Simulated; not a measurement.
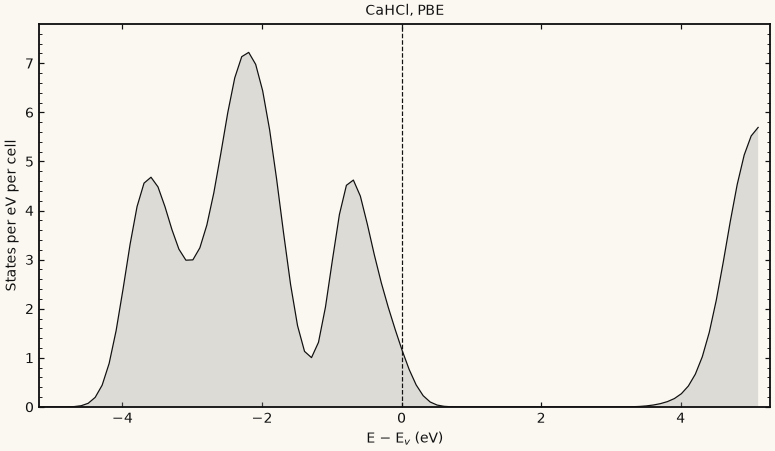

Density of states of CaHCl, space group P4/nmm, 6 atoms in the cell, relaxed with r2SCAN (a = 3.805 Å, c = 6.912 Å (tetragonal axes)). PBE, built-in PAW set, no spin polarisation, no spin-orbit coupling, 6×6×4 k mesh, 420 eV cutoff. Energies are counted from the top of the valence band. The DOS curve is built from the levels of the k mesh with Gaussians 0.55 eV wide, which also blur the band edges; ripples of that width can come from the mesh.

There is a gap; over the k points computed it is 3.79 eV (direct to within 0.02 eV). Within the window shown, the tallest peak of the filled states lies 2.2 eV under the valence-band top, at about 7.2 states per eV and cell.

LDA, GGA and most meta-GGA functionals understate gaps. The cell comes from a database of computed structures, and whether it is the stable form of this composition wasn't checked.

Run time: the PBE band structure behind this (6 atoms in its input) took 3.1 s of wall time on 2 threads of AMD EPYC 7R13 (Zen 3). The host was shared, so the time is rough. The program was a development build.
